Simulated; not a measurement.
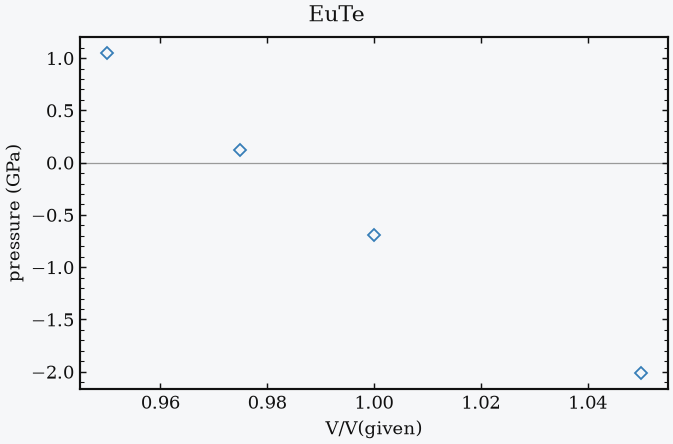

The plot gives the computed pressure against V/V(given) for EuTe, space group Fm-3m (No. 225).

Cell as given: a = 4.656 Å, b = 4.656 Å, c = 4.656 Å, α = 60.00°, β = 60.00°, γ = 60.00°; 2 atoms.

Method: periodic Kohn-Sham DFT of a crystal at fixed atoms, scaled to the stated factor times the given cell; pressure positive in compression. Level: PBE, collinear spin. The state reached is ferromagnetic.

method frozen-core PAW; relativity scalar; k mesh 10×10×10; occupations Fermi–Dirac; smearing width 0.05 eV; wave cutoff 420 eV; PAW set soft_2.

V(given) is 35.68 Å³/atom.

The point at V/V(given) 1.025 is left out of the plot. What does the calculation give there?

```csv
V/V(given),pressure (GPa)
1.025,-1.393
```

Limits of the calculation: no spin-orbit coupling on heavy atoms; open f shell, the state may not be the lowest.

Run times: 5 timed runs behind this (inputs of 2 atoms) took 13 to 25 s of wall time each (median 16 s), on one thread (processor not recorded). The program was a development build.
